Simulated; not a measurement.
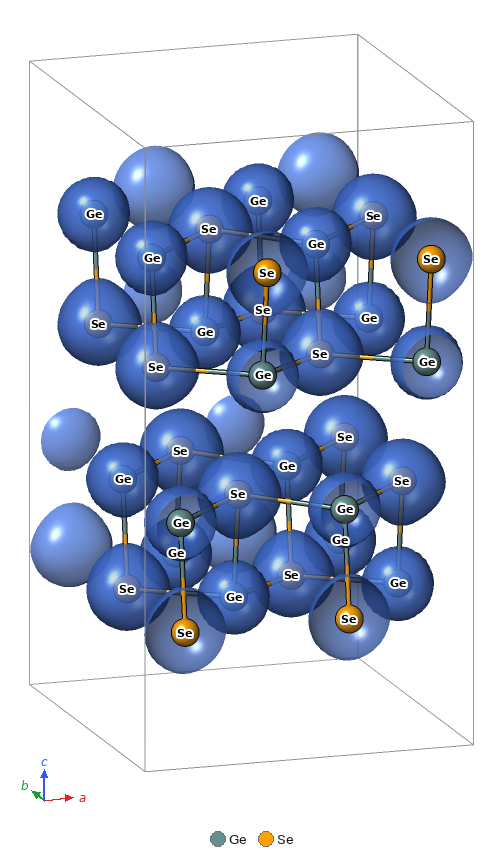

Figure. GeSe (slab). Isosurface of the valence electron density at 0.6 e/Å³ (blue), seen slightly off an axis. Sticks mark near contacts.

A point of a scan over the structure, not its minimum; PAW files of the earlier set (soft_1).

All numbers below come from an electronic-structure code, DFT PBE+D3(BJ), scalar-relativistic, plane waves, PAW.

The density is the valence pseudo-density of a PAW calculation; it isn't the true density close to the nuclei.

Input file:

```
crystal:
  lattice:
    - [3.9628573026, 0.0, 0.0]
    - [0.0, 4.2334888203, 0.0]
    - [0.0, 0.0, 22.7020382474]
  atoms:
    - { symbol: Ge, position: [0.75, 0.5989648969, 0.2021365096] }
    - { symbol: Se, position: [0.25, 0.0174857355, 0.1982200872] }
    - { symbol: Se, position: [0.75, 0.5174857355, 0.3127921399] }
    - { symbol: Ge, position: [0.25, 0.0989648969, 0.3088757175] }
    - { symbol: Ge, position: [1.75, 1.0989648969, 0.4559031124] }
    - { symbol: Se, position: [1.25, 0.5174857355, 0.45198669] }
    - { symbol: Se, position: [1.75, 1.0174857355, 0.5665587428] }
    - { symbol: Ge, position: [1.25, 0.5989648969, 0.5626423203] }
basis:
  ecutwfc: 420
kpoints:
  mp_grid: { grid: [7, 6, 1] }
hamiltonian:
  xc: pbe
  pseudopotentials: { kind: paw, paw: { folder: soft_1 } }
  dispersion: d3bj
scf:
  occupations: { method: gaussian, width: 0.05 }
output:
  forces: true
  eigenvalues: true
  write_density: true
  write_potential: true
  elf: true
  volumetric_format: npy
efield:
  axis: 3
  dipole_correction: true
  ramp_width: 0.04
```

Command:

```sh
dft run input.yaml --threads 2 --pin off --max-ram 6144MiB --backend cpu --events-out ev --progress --plain --runs-dir out
```

### How is the density connected at this value?

At this value the density breaks into separate islands; it holds about 75 % of the electrons treated as valence (semicore included). It bridges none of the near contacts. It is pinched off along the sampled Ge–Se (2.54 Å) and Ge–Se (2.66 Å) contacts. On the grid the lowest density along these lines, outside the cores, is 0.45 e/Å³ (Ge–Se, 2.54 Å) and 0.36 e/Å³ (Ge–Se, 2.66 Å).

Run time: the PBE+D3(BJ) single point behind this (8 atoms in its input) took 60 s on 2 threads of Arm Neoverse N1, with a peak memory of 0.76 GiB. The host was shared with other jobs. The program was a development build.
